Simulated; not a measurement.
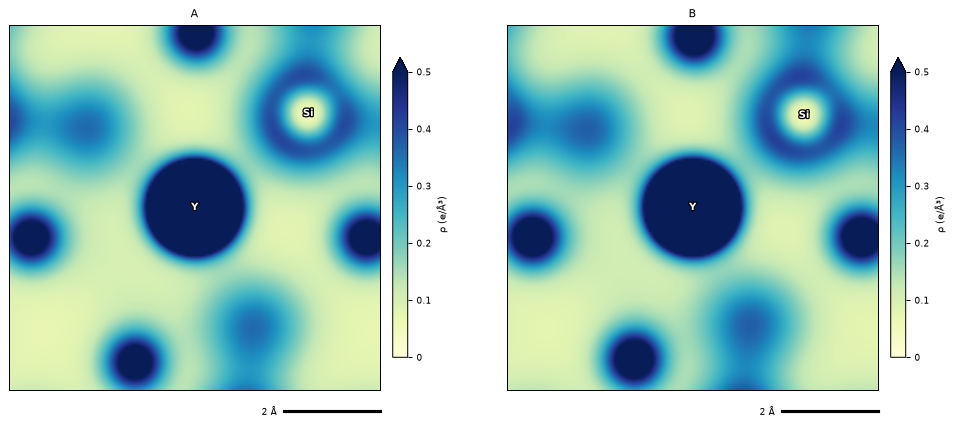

YSi. The valence charge density (pseudo) of two cells that differ in size, on the (111) plane of each (indices in the axes of the calculation cell), at one length scale and on one colour scale; one has 21.7 and the other 23.0 Å³ an atom.

These are results of Kohn-Sham DFT of a periodic cell, PBEsol, built-in PAW, not measurements.

The larger cell:

```yaml
crystal:
  lattice:
    - [2.18534, -5.38740, 0.00000]
    - [2.18534, 5.38740, 0.00000]
    - [0.00000, 0.00000, 3.90884]
  atoms:
    - { symbol: Y, position: [0.85937, 0.14063, 0.25000] }
    - { symbol: Y, position: [0.14063, 0.85937, 0.75000] }
    - { symbol: Si, position: [0.57552, 0.42448, 0.25000] }
    - { symbol: Si, position: [0.42448, 0.57552, 0.75000] }
```

The smaller cell: a = 5.702 Å, b = 5.702 Å, c = 3.834 Å, α = 90.00°, β = 90.00°, γ = 135.84°.

Question: Which is the denser cell? Describe the effect of the change.

Answer: Panel B is the smaller cell, by 6 % in volume. From the larger cell to the smaller, Y–Si goes from 3.06 to 3.00 Å, and the density at its midpoint from 0.18 to 0.19 e/Å³; the pressure goes from −7 to −2.7 GPa.

Time and hardware: of two timed runs behind this (inputs of 4 atoms), the shorter needed 10 s of wall time and the longer 18 s, on 2 threads of AMD EPYC (Zen 3) or Intel Xeon at 2.5 GHz (Skylake/Cascade Lake). Among them: PBEsol single point, 10 s. The hosts were shared, and the program was a development build.
